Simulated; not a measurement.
Nudged elastic band of C28N (part 3 of 3)

C28N (defect cell, 29 atoms in the cell); DFT PBE, scalar-relativistic, plane waves, PAW, no spin polarisation; cutoff 420 eV, 4×4×3 k-mesh, Gaussian smearing of 0.1 eV. The structure derives from a Materials Project entry. It belongs to a series of runs on one base structure; here: climbing-image band for the jump of N by 1.10 A.

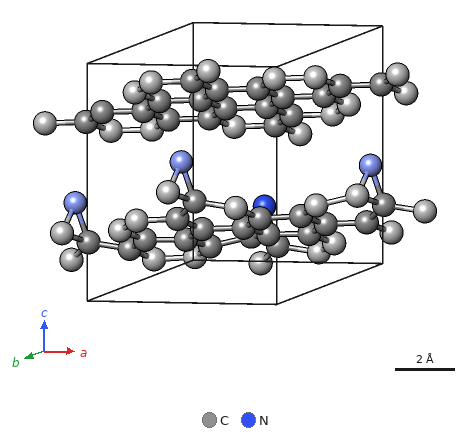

Figure 1. The starting structure (ball-and-stick view of the cell of the calculation, seen at an oblique angle; neighbours outside the cell are drawn fainter).

Output, continued:
```
--- NEB band (5 images, 13 band iterations, 408 SCF iterations) ---
  forward barrier  = 1.013859 eV
  backward barrier = 1.013859 eV
  lagrangian_above_aufbau_ev (what the smearing adds, to first order; not taken off the barriers): saddle image -0.023289 eV, end points -0.023770 and -0.023770 eV
  climbing image's point = of an order that was not read
  energies are F+E_penalty+E_count in eV, relative to image 0
  image     s (Å)  Δ vs image 0  max|band force component| (eV/Å)
      0    0.0000      0.000000                                 —
      1    0.7060      0.000029                          3.685e-3
      2    1.4117      0.003367                          1.686e-2
  *   3    2.1177      1.013859                          2.629e-2
      4    3.1571      0.000000                                 —
  climbing-image geometry (image 3):
  cell:  # Å, volume = 312.2141 Å³
    - [6.1663319712, 2.1360800542, 0.0]
    - [-1.2332663942, -6.4082401623, 0.0]
    - [0.0, 0.0, -8.4654495156]
  atoms:
    - { symbol: C, position: [0.14307451508914504, 0.6883803274791829, 0.7538750464493698] }
    - { symbol: C, position: [0.5717097834786551, 0.8312067445083744, 0.7541083072115179] }
    - { symbol: C, position: [0.28601980389200377, 0.40265976869100784, 0.7538114682197736] }
    - { symbol: C, position: [0.00023008398993371731, -0.026002938369074236, 0.7547642750850206] }
    - { symbol: C, position: [0.7146355996028889, 0.5455699980176802, 0.7542573699669939] }
    - { symbol: C, position: [0.4288309510145172, 0.1169016339769073, 0.7536481996091107] }
    - { symbol: C, position: [0.8574019666249677, 0.2596941278819319, 0.7539433836860296] }
    - { symbol: C, position: [0.14029781520285783, 0.73879655421308, 0.20526866592115517] }
    - { symbol: C, position: [0.5606686799687663, 0.8861293252446137, 0.19760948004250437] }
    - { symbol: C, position: [0.28191931103290835, 0.45339778814050535, 0.2192487365076416] }
    - { symbol: C, position: [-0.001626197022802216, 0.023353105653846865, 0.229138911614972] }
    - { symbol: C, position: [0.7126376541057693, 0.5957067430466046, 0.2258380194964143] }
    - { symbol: C, position: [0.4233879217711559, 0.1678253894790796, 0.21359236338018156] }
    - { symbol: C, position: [0.8555970834326942, 0.3124541869275634, 0.2132866453926178] }
    - { symbol: C, position: [0.0954899345114297, 0.45025050317379545, 0.7537337085300078] }
    - { symbol: C, position: [0.5241342810693916, 0.5931595978972978, 0.7540309472310784] }
    - { symbol: C, position: [0.23828768611745887, 0.16445532358376616, 0.7540532222324506] }
    - { symbol: C, position: [0.9526598245345482, 0.7360052075888638, 0.7546157820137952] }
    - { symbol: C, position: [0.6669465010050613, 0.30742875853314044, 0.7537802217117079] }
    - { symbol: C, position: [0.3812527860969595, 0.8787939445500343, 0.7537054795429142] }
    - { symbol: C, position: [0.8098052940342486, 0.021632685461521528, 0.7544353205989112] }
    - { symbol: C, position: [0.32787877909626895, 0.6923943045548696, 0.20344494797799736] }
    - { symbol: C, position: [0.7512541219267022, 0.8362499295819013, 0.22332055402217688] }
    - { symbol: C, position: [0.47170331347677885, 0.4057194278613465, 0.22548121764362222] }
    - { symbol: C, position: [0.18920565229863767, 0.9762995453808804, 0.21094741350412768] }
    - { symbol: C, position: [0.9033911755065357, 0.546422649938545, 0.2115986587476975] }
    - { symbol: C, position: [0.6129476559913061, 0.11960167501515347, 0.20562896300235506] }
    - { symbol: C, position: [0.04588578354112746, 0.26466532181922564, 0.22442216082489705] }
    - { symbol: N, position: [0.8060116822600836, 0.8221011015933558, 0.3889987362329586] }
```

The last band as extended XYZ (Å, eV, eV/Å):
```
29
Lattice="6.1663 2.1361 0.0000 -1.2333 -6.4082 0.0000 0.0000 0.0000 -8.4654" Properties=species:S:1:pos:R:3:forces:R:3 image=0 energy=-7405.92923
C    -0.0130   -4.3557   -6.3948    0.0018   0.0000   0.0015
C     2.4544   -4.3554   -6.3945    0.0004   0.0005   0.0013
C     1.2209   -2.2194   -6.3921    0.0007   0.0002   0.0010
C    -0.0128   -0.0828   -6.4034    0.0015  -0.0031  -0.0004
C     3.6879   -2.2195   -6.3963   -0.0014   0.0010   0.0004
C     2.4538   -0.0832   -6.3921    0.0008  -0.0005   0.0005
C     4.9206   -0.0825   -6.3940   -0.0001  -0.0004   0.0010
C    -0.0334   -4.1705   -1.7556    0.0022   0.0082   0.0016
C     2.4092   -4.1775   -1.7823   -0.0076   0.0120   0.0001
C     1.1994   -2.0367   -1.7373    0.0016  -0.0007  -0.0003
C     0.0132    0.0826   -2.0734   -0.0020   0.0076  -0.0037
C     3.6557   -1.9915   -1.8004   -0.0017   0.0066  -0.0002
C     2.4409    0.1236   -1.7164   -0.0046   0.0062  -0.0016
C     4.9101    0.1020   -1.7763   -0.0080  -0.0030   0.0010
C    -0.0127   -2.9315   -6.3922    0.0025  -0.0001  -0.0003
C     2.4544   -2.9314   -6.3932    0.0011   0.0017   0.0003
C     1.2201   -0.7946   -6.3963   -0.0003  -0.0006   0.0015
C     4.9207   -2.9318   -6.4009    0.0023   0.0011   0.0013
C     3.6874   -0.7955   -6.3923   -0.0006   0.0014   0.0004
C     1.2210   -5.0671   -6.3925   -0.0006   0.0008   0.0015
C     4.9210    1.3412   -6.3985    0.0017  -0.0003   0.0003
C     1.1964   -3.4670   -1.7158   -0.0025  -0.0025   0.0000
C     3.6233   -3.4254   -2.0706    0.0061  -0.0164  -0.0036
C     2.4379   -1.3066   -1.7373    0.0016  -0.0010   0.0015
C    -0.0054   -5.5740   -1.7849    0.0117  -0.0090  -0.0022
C     4.8940   -1.3091   -1.7761   -0.0075   0.0008  -0.0009
C     3.6708    0.8270   -1.7549    0.0002  -0.0096   0.0015
C    -0.0181   -1.3515   -1.8026    0.0011  -0.0027  -0.0004
N     4.2817   -3.8078   -3.3145   -0.0004   0.0016  -0.0030
29
Lattice="6.1663 2.1361 0.0000 -1.2333 -6.4082 0.0000 0.0000 0.0000 -8.4654" Properties=species:S:1:pos:R:3:forces:R:3 image=1 energy=-7405.92920
C     0.0481   -4.2363   -6.3911    0.0004  -0.0006   0.0002
C     2.5156   -4.2360   -6.3936    0.0004  -0.0006   0.0000
C     1.2819   -2.1000   -6.3896    0.0005  -0.0007   0.0000
C     0.0482    0.0364   -6.4014    0.0004  -0.0008   0.0004
C     3.7488   -2.1001   -6.3922    0.0003  -0.0005   0.0001
C     2.5148    0.0363   -6.3895    0.0005  -0.0009   0.0000
C     4.9816    0.0369   -6.3928    0.0002  -0.0008   0.0001
C    -0.0911   -4.2850   -1.7575   -0.0013   0.0010  -0.0006
C     2.3513   -4.2922   -1.7844   -0.0002  -0.0012  -0.0001
C     1.1416   -2.1513   -1.7397    0.0025   0.0000   0.0007
C    -0.0442   -0.0318   -2.0765    0.0016   0.0007  -0.0027
C     3.5978   -2.1064   -1.8026   -0.0008   0.0025  -0.0002
C     2.3831    0.0089   -1.7184    0.0010  -0.0003   0.0001
C     4.8522   -0.0127   -1.7786   -0.0031   0.0006  -0.0003
C     0.0483   -2.8120   -6.3898    0.0003  -0.0009   0.0001
C     2.5154   -2.8121   -6.3906    0.0002  -0.0007   0.0001
C     1.2810   -0.6753   -6.3937    0.0005  -0.0008   0.0001
C     4.9817   -2.8125   -6.3966    0.0004  -0.0005   0.0002
C     3.7485   -0.6760   -6.3895    0.0003  -0.0007   0.0001
C     1.2820   -4.9478   -6.3902    0.0003  -0.0006   0.0001
C     4.9820    1.4605   -6.3984    0.0001  -0.0007   0.0001
C     1.1385   -3.5816   -1.7178    0.0004   0.0006   0.0002
C     3.5655   -3.5404   -2.0732   -0.0012   0.0029  -0.0012
C     2.3801   -1.4212   -1.7394    0.0011  -0.0003  -0.0001
C    -0.0628   -5.6888   -1.7871   -0.0031  -0.0006  -0.0007
C     4.8361   -1.4238   -1.7783   -0.0021  -0.0002   0.0004
C     3.6130    0.7123   -1.7567    0.0001   0.0004   0.0001
C    -0.0760   -1.4661   -1.8056   -0.0012   0.0040  -0.0007
N     4.2248   -3.9200   -3.3173    0.0013  -0.0007   0.0033
29
Lattice="6.1663 2.1361 0.0000 -1.2333 -6.4082 0.0000 0.0000 0.0000 -8.4654" Properties=species:S:1:pos:R:3:forces:R:3 image=2 energy=-7405.92586
C     0.0212   -4.1048   -6.3926   -0.0010  -0.0013   0.0000
C     2.4889   -4.1047   -6.3963   -0.0018  -0.0006  -0.0008
C     1.2549   -1.9685   -6.3917   -0.0004  -0.0015   0.0002
C     0.0213    0.1677   -6.4042    0.0000  -0.0008  -0.0013
C     3.7220   -1.9686   -6.3932   -0.0009  -0.0009   0.0003
C     2.4879    0.1677   -6.3918   -0.0007  -0.0012   0.0003
C     4.9548    0.1684   -6.3958   -0.0010  -0.0009  -0.0006
C    -0.0664   -4.4111   -1.7547   -0.0060  -0.0062  -0.0033
C     2.3758   -4.4185   -1.7803   -0.0096  -0.0128   0.0023
C     1.1660   -2.2777   -1.7397   -0.0016   0.0165   0.0082
C    -0.0202   -0.1573   -2.0749    0.0129   0.0056  -0.0070
C     3.6223   -2.2324   -1.7998   -0.0043   0.0070   0.0216
C     2.4076   -0.1175   -1.7176    0.0035  -0.0012   0.0045
C     4.8769   -0.1391   -1.7777   -0.0069   0.0080   0.0018
C     0.0212   -2.6805   -6.3920    0.0008  -0.0011   0.0002
C     2.4884   -2.6807   -6.3921    0.0010  -0.0014   0.0002
C     1.2540   -0.5440   -6.3965    0.0006   0.0001   0.0002
C     4.9547   -2.6813   -6.3980    0.0020  -0.0010   0.0000
C     3.7216   -0.5445   -6.3915    0.0013  -0.0007  -0.0001
C     1.2551   -4.8165   -6.3923    0.0015   0.0003   0.0001
C     4.9551    1.5918   -6.4022    0.0011  -0.0012  -0.0008
C     1.1630   -3.7076   -1.7151   -0.0033  -0.0132  -0.0029
C     3.5895   -3.6663   -2.0678    0.0056   0.0073  -0.0125
C     2.4044   -1.5475   -1.7387    0.0060   0.0119   0.0014
C    -0.0383   -5.8152   -1.7850   -0.0092   0.0084  -0.0027
C     4.8609   -1.5499   -1.7757   -0.0039  -0.0040  -0.0051
C     3.6376    0.5858   -1.7543   -0.0037   0.0128  -0.0031
C    -0.0515   -1.5922   -1.8065   -0.0021   0.0054   0.0028
N     4.2474   -4.0395   -3.3137    0.0200  -0.0333  -0.0041
29
Lattice="6.1663 2.1361 0.0000 -1.2333 -6.4082 0.0000 0.0000 0.0000 -8.4654" Properties=species:S:1:pos:R:3:forces:R:3 image=3 energy=-7404.91537
C     0.0333   -4.1057   -6.3819    0.0024  -0.0001  -0.0011
C     2.5003   -4.1054   -6.3839   -0.0006  -0.0002   0.0010
C     1.2671   -1.9694   -6.3814    0.0012  -0.0008   0.0013
C     0.0335    0.1671   -6.3894   -0.0001  -0.0017   0.0017
C     3.7338   -1.9696   -6.3851   -0.0015   0.0008  -0.0010
C     2.5001    0.1669   -6.3800    0.0013  -0.0004  -0.0006
C     4.9668    0.1673   -6.3825   -0.0003   0.0001   0.0005
C    -0.0460   -4.4347   -1.7377    0.0092  -0.0062   0.0006
C     2.3644   -4.4809   -1.6729    0.0058   0.0214  -0.0057
C     1.1792   -2.3033   -1.8560    0.0128  -0.0267  -0.0003
C    -0.0388   -0.1531   -1.9398   -0.0102   0.0106  -0.0113
C     3.6597   -2.2952   -1.9118   -0.0011  -0.0092  -0.0060
C     2.4038   -0.1711   -1.8082    0.0092  -0.0059   0.0015
C     4.8906   -0.1747   -1.8056   -0.0066   0.0082  -0.0026
C     0.0335   -2.6813   -6.3807    0.0018  -0.0005  -0.0010
C     2.5005   -2.6815   -6.3832   -0.0011   0.0010  -0.0022
C     1.2665   -0.5449   -6.3834    0.0005  -0.0025  -0.0009
C     4.9667   -2.6815   -6.3882    0.0002   0.0001   0.0029
C     3.7335   -0.5454   -6.3811   -0.0003  -0.0004  -0.0003
C     1.2671   -4.8171   -6.3805   -0.0001  -0.0001   0.0010
C     4.9668    1.5912   -6.3866   -0.0001  -0.0011   0.0002
C     1.1679   -3.7367   -1.7223    0.0066   0.0068   0.0010
C     3.6012   -3.7542   -1.8905   -0.0118   0.0117  -0.0038
C     2.4083   -1.5924   -1.9088    0.0149  -0.0012   0.0023
C    -0.0373   -5.8522   -1.7858   -0.0019   0.0130  -0.0022
C     4.8967   -1.5719   -1.7913   -0.0129   0.0072  -0.0002
C     3.6321    0.5429   -1.7407    0.0041  -0.0143   0.0014
C    -0.0435   -1.5980   -1.8998   -0.0203  -0.0064   0.0015
N     3.9563   -3.5465   -3.2930   -0.0010  -0.0033   0.0224
29
Lattice="6.1663 2.1361 0.0000 -1.2333 -6.4082 0.0000 0.0000 0.0000 -8.4654" Properties=species:S:1:pos:R:3:forces:R:3 image=4 energy=-7405.92923
C     0.0777   -4.2417   -6.3940    0.0004   0.0001   0.0010
C     2.5448   -4.2407   -6.3963   -0.0001  -0.0017   0.0004
C     1.3121   -2.1056   -6.3948   -0.0010   0.0016   0.0015
C     0.0781    0.0311   -6.3945   -0.0007   0.0001   0.0013
C     3.7779   -2.1057   -6.4034    0.0020   0.0028  -0.0004
C     2.5449    0.0306   -6.3921    0.0000   0.0009   0.0005
C     5.0114    0.0309   -6.3921   -0.0005   0.0005   0.0010
C    -0.0769   -4.3431   -1.7763    0.0066  -0.0054   0.0010
C     2.3634   -4.3826   -1.8004   -0.0048  -0.0048  -0.0002
C     1.1619   -2.2158   -1.7556   -0.0083  -0.0022   0.0016
C    -0.0533   -0.0970   -1.7823   -0.0066  -0.0126   0.0001
C     3.6217   -2.1660   -2.0734   -0.0056  -0.0055  -0.0037
C     2.3723   -0.0840   -1.7164   -0.0031  -0.0071  -0.0016
C     4.8639   -0.0790   -1.7373   -0.0002   0.0017  -0.0003
C     0.0786   -2.8174   -6.3922   -0.0012   0.0022  -0.0003
C     2.5452   -2.8170   -6.4009   -0.0021   0.0015   0.0013
C     1.3112   -0.6812   -6.3925   -0.0003  -0.0009   0.0015
C     5.0109   -2.8171   -6.3985   -0.0006   0.0016   0.0003
C     3.7779   -0.6822   -6.3963    0.0007   0.0001   0.0015
C     1.3118   -4.9531   -6.3923   -0.0009  -0.0012   0.0004
C     5.0113    1.4552   -6.3932   -0.0021   0.0001   0.0003
C     1.1532   -3.6515   -1.7761    0.0030  -0.0069  -0.0009
C     3.6214   -3.6937   -2.0706    0.0111   0.0135  -0.0036
C     2.3634   -1.4898   -1.7849    0.0019   0.0146  -0.0022
C    -0.0851   -5.7788   -1.7549    0.0082   0.0050   0.0015
C     4.8793   -1.4761   -1.8026    0.0018   0.0023  -0.0004
C     3.6124    0.6285   -1.7373    0.0001   0.0019   0.0015
C    -0.0622   -1.5025   -1.7158    0.0034  -0.0009   0.0000
N     3.6233   -2.9324   -3.3145   -0.0012  -0.0012  -0.0030
```

Summary:

```tsv
quantity	value
outcome	converged
highest image above the start	1.014 eV
highest image above the end	1.014 eV
electrons treated	117
wall time	10 min (CPU time 30 min)
peak memory	2.9 GiB
```

Notes:

The cell holds an odd number of electrons but the run has no spin polarisation. The order of the saddle point was not checked.

Hardware: 4 threads of Intel Xeon Platinum 8488C (Sapphire Rapids). The host was shared, and the program was a development build.
